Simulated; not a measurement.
**Ga₂Cu: 6 runs along one coordinate**

System: Ga₂Cu (3 atoms in the cell).
Method: Kohn-Sham DFT of a periodic cell, PBE, built-in PAW, no spin polarisation.

The 6 runs differ only in the geometry, by an even scaling of the cell at fixed fractional positions. The structure derives from an entry of the Crystallography Open Database.

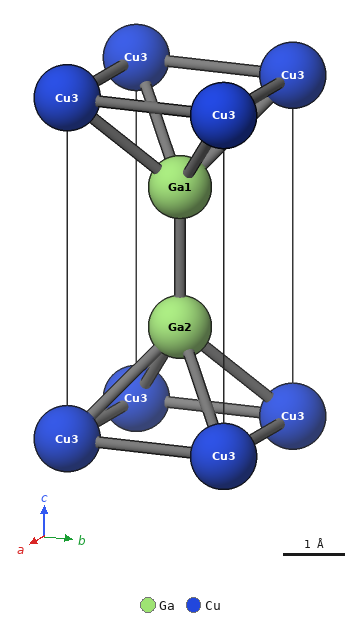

Figure 1. The structure of run 4 (ball-and-stick view of the cell of the calculation, seen slightly off an axis; atoms are numbered from 1 in the order of the input).

### Input of run 4
```yaml
crystal:
  lattice:
    - [2.8487422681, 0.0, 0.0]
    - [0.0, 2.8487422681, 0.0]
    - [0.0, 0.0, 5.8776700011]
  atoms:
    - { symbol: Ga, position: [0.5, 0.5, 0.705] }
    - { symbol: Ga, position: [0.5, 0.5, 0.295] }
    - { symbol: Cu, position: [0.0, 0.0, 0.0] }
hamiltonian:
  xc: pbe
  pseudopotentials: { kind: paw }
kpoints:
  mp_grid: { grid: [9, 9, 5] }
scf:
  occupations: { method: fermi_dirac, width: 0.05 }
output:
  forces: true
  stress: true
  eigenvalues: true
```

Command:
```bash
dft run input.yaml --threads 2 --pin off --max-ram 5120MiB --backend cpu --events-out ev --progress --plain --runs-dir out
```

Lattice vectors (Å) and fractional positions of run 4:
```
   2.848742    0.000000    0.000000
   0.000000    2.848742    0.000000
   0.000000    0.000000    5.877670
Ga  0.500000  0.500000  0.705000
Ga  0.500000  0.500000  0.295000
Cu  0.000000  0.000000  0.000000
```

Run 3 differs from it as follows:
```diff
-    - [2.8487422681, 0.0, 0.0]
-    - [0.0, 2.8487422681, 0.0]
-    - [0.0, 0.0, 5.8776700011]
+    - [2.8110061391, 0.0, 0.0]
+    - [0.0, 2.8110061391, 0.0]
+    - [0.0, 0.0, 5.7998108997]
```

### Results, with one run withheld

| run | volume per atom (Å³) | free energy per atom, from the lowest run given (meV) | pressure (GPa) |
| --- | --- | --- | --- |
| 1 | 14.653 | 25.93 | 7.70 |
| 2 | 14.964 | 13.33 | 5.31 |
| 3 | 15.276 | ? | ? |
| 4 | 15.900 | 0.00 | −0.42 |
| 5 | 16.212 | 2.31 | −1.93 |
| 6 | 16.523 | 7.39 | −3.27 |

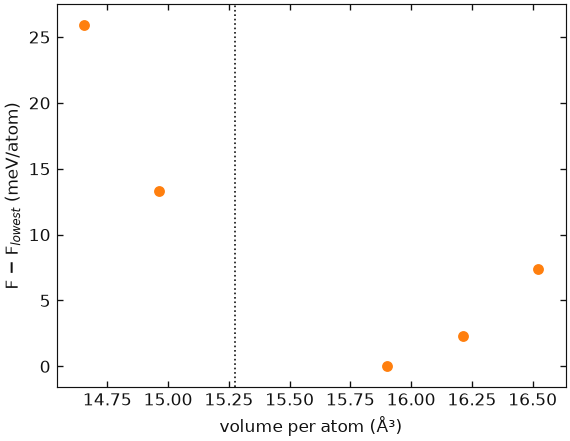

Figure 2. Free energy per atom of the runs given; the dotted line marks run 3.

Fit the runs given and predict run 3.

A cubic polynomial in V^(−2/3) (the Birch–Murnaghan form), fitted to the 5 runs given, misses them by under 0.01 meV per atom. With x = V^(−2/3) − 0.16002 Å⁻², it reads F = 0.54755 + 987.72 x + 3.7256e+05 x² + 9.9584e+05 x³ (meV per atom). At run 3 it gives 5.10 meV per atom, and the run itself gives 5.11. The slope of the fit gives a pressure −dF/dV of 3.18 GPa there, and the run prints 3.18 GPa. The fit has its minimum at 15.819 Å³ per atom, where V d²F/dV² gives 83.6 GPa. Cell shape and fractional positions are held, so this is the stiffness under even scaling; the relaxed bulk modulus wasn't computed.

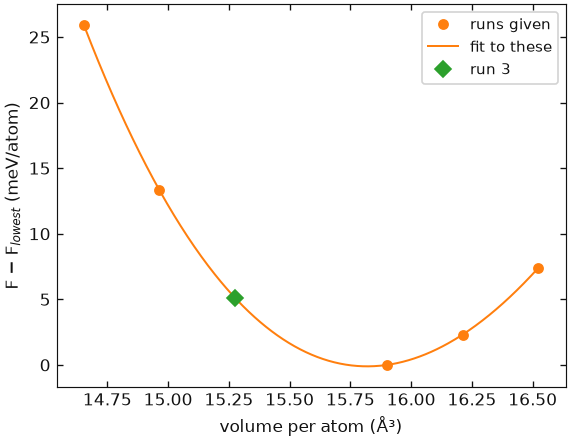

Figure 3. The fit and the withheld run.

### Output, shortened to warnings, some set-up lines, iterations and results (run 3)
```
Basis set: ecut = 420 eV, 911 PW (Γ), exchange–correlation on 40×40×80 points (8 copies of the dense FFT grid, shifted against one another)
Symmetry: 16 space group operations
k-points: 45 of 405
Initial density: superposition of atomic densities (neutral atoms: chi_scale 0, normalization atom), corrected by the library's trained network
[...]
SCF iter   1: F=—  HF=-14191.390574 eV  |F-HF|=—  |Δ(HF+E_count)|=         —  Δρ=1.60e-3  dr2=1.60e-3  ethr=1.77e-3  ⟨swp⟩=5.7  Hψ=4467  notcnv=0
SCF iter   2: F=—  HF=-14191.390486 eV  |F-HF|=—  |Δ(HF+E_count)|=   8.81e-5  Δρ=8.78e-4  dr2=7.10e-4  ethr=3.56e-6  ⟨swp⟩=2.0  Hψ=2509  notcnv=0
SCF iter   3: F=—  HF=-14191.390523 eV  |F-HF|=—  |Δ(HF+E_count)|=   3.73e-5  Δρ=7.88e-4  dr2=4.10e-4  ethr=1.58e-6  ⟨swp⟩=2.0  Hψ=1492  notcnv=0
SCF iter   4: F=—  HF=-14191.390464 eV  |F-HF|=—  |Δ(HF+E_count)|=   5.95e-5  Δρ=1.98e-4  dr2=4.74e-5  ethr=9.12e-7  ⟨swp⟩=2.0  Hψ=1417  notcnv=0  defer=2
SCF iter   5: F=—  HF=-14191.390474 eV  |F-HF|=—  |Δ(HF+E_count)|=   9.49e-6  Δρ=7.51e-5  dr2=3.08e-6  ethr=1.05e-7  ⟨swp⟩=2.1  Hψ=1439  notcnv=0  defer=2
SCF iter   6: F=—  HF=-14191.390474 eV  |F-HF|=—  |Δ(HF+E_count)|=   5.09e-7  Δρ=2.24e-5  dr2=2.17e-7  ethr=6.84e-9  ⟨swp⟩=2.0  Hψ=1511  notcnv=0  defer=2
SCF iter   7: F=-14191.390474 eV  HF=-14191.390474 eV  |F-HF|=1.53e-8  |Δ(HF+E_count)|=   1.73e-7  Δρ=8.74e-6  dr2=2.84e-8  ethr=2.22e-10  ⟨swp⟩=5.7  Hψ=4977  notcnv=0
SCF 1 converged in 7 iterations: F = -14191.390474 eV  dr2 = 2.84e-8
SCF converged after 7 iterations
Free energy (F): -14191.390474 eV
Harris-Foulkes:  -14191.390474 eV  (|F-HF|=1.53e-8)
Internal energy: -14191.384069 eV  (E = F + TS)
E sigma→0 (E₀):  -14191.387271 eV
Entropy (-TS):   -0.006406 eV (-2.135 meV/atom)
Fermi energy:    12.560178 eV
--- Per-component energies (eV) ---
  E_band       = -450.994146
  E_kinetic    = 531.715774
  E_local      = -8502.853002  (includes V_loc(G=0)·N_el)
  E_nonlocal   = 1236.257020
  E_hartree    = 3892.750035
  E_xc         = -228.976049
  E_vxc        = -233.112175  (∫ρ·V_xc dr)
  E_paw        = -5637.109565  (= ΣΔE_a)
  E_vpaw       = -1268.499157  (= ΣTr[D̂ρ^β])
  E_aug_tail   = 0.000035  (compensation charges beyond the density's cutoff)
  E_ewald      = -5483.168316
  E_smearing   = -0.006406  (= −TS)
  E_closure    = 0.000000  (closes the sum)
  Σ components = -14191.390474   (vs F -14191.390474, Δ=0.00e0)
--- Forces (eV/Å), atoms counted from 1 ---
  atom   1  Ga    -0.00000000     0.00000000     0.95570268
  atom   2  Ga    -0.00000000     0.00000000    -0.95570268
  atom   3  Cu    -0.00000000     0.00000000     0.00000000
  max |Σ_I F_I| component: 6.94e-18 eV/Å
--- Stress (GPa, compression-positive) ---
        2.052912       0.000000       0.000000
        0.000000       2.052912       0.000000
        0.000000       0.000000       5.431582
  P = ⅓ Tr σ = 3.1791 GPa (31.791 kbar)
```

Cost: 6 timed runs behind this (PBE single point; inputs of 3 atoms) took 1.8 to 2.1 s of wall time each (median 1.9 s), on 2 threads of Arm Neoverse V1. The hosts were shared with other jobs. The program was a development build.
